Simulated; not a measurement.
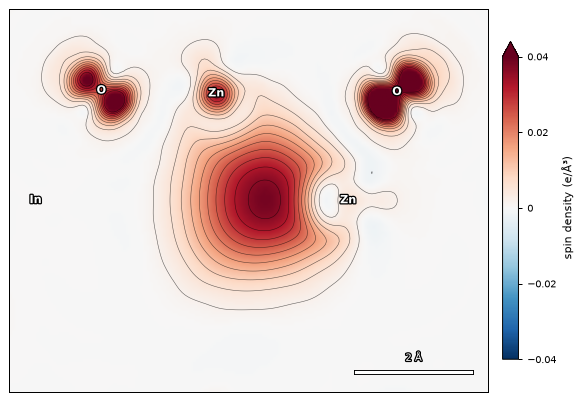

Figure. An oxygen vacancy in Zn3InGaO6 (44-site supercell, charge +1 at the neutral defect's positions). Spin density (up less down): a map on a plane through the defect site (centre) and two of its neighbours; periodic copies of the defect may show near the edges.

Host space group R3m; k mesh 2×2×1, Gaussian smearing of 0.05 eV; spin-polarised; the charge is compensated by a uniform background, with no correction for the cell's size. The host cell comes from a database of computed structures, not from a measurement. Periodic copies of the defect are only 6.7 Å apart, so its states may overlap. The defect started at one place with small seeded moments; other sites and spin states weren't tried.

Method: DFT PBE, scalar-relativistic, plane waves, PAW.

In a PAW calculation such maps are meaningful between the atoms, not at the nuclei.

> What does the spin density show?

The supercell carries 0.7 μB, not a whole number, so levels are partly filled under the smearing.
The unpaired spin has much of its density in the empty site itself. Atomic cells share that density out among the neighbours: about 50 % lies on the four atoms within 2.0 Å of the site, out of 43. The largest shares are on one Zn atom 1.7 Å from the site (15 %), three Zn atoms 1.9 Å from the site (35 % together) and three O atoms 3.3 Å from the site (20 % together).

Time and hardware: 3 timed runs behind this (inputs of 43 to 44 atoms) took 7.9 s to 4.7 min of wall time each, on 4 threads of Intel Xeon Platinum 8259CL (Skylake/Cascade Lake). Launch command: `dft run input.yaml --threads 4 --pin off --max-ram 10240MiB --backend cpu --events-out ev --progress --plain --runs-dir out`. The machines were shared, so the times are rough. The program was a development build.
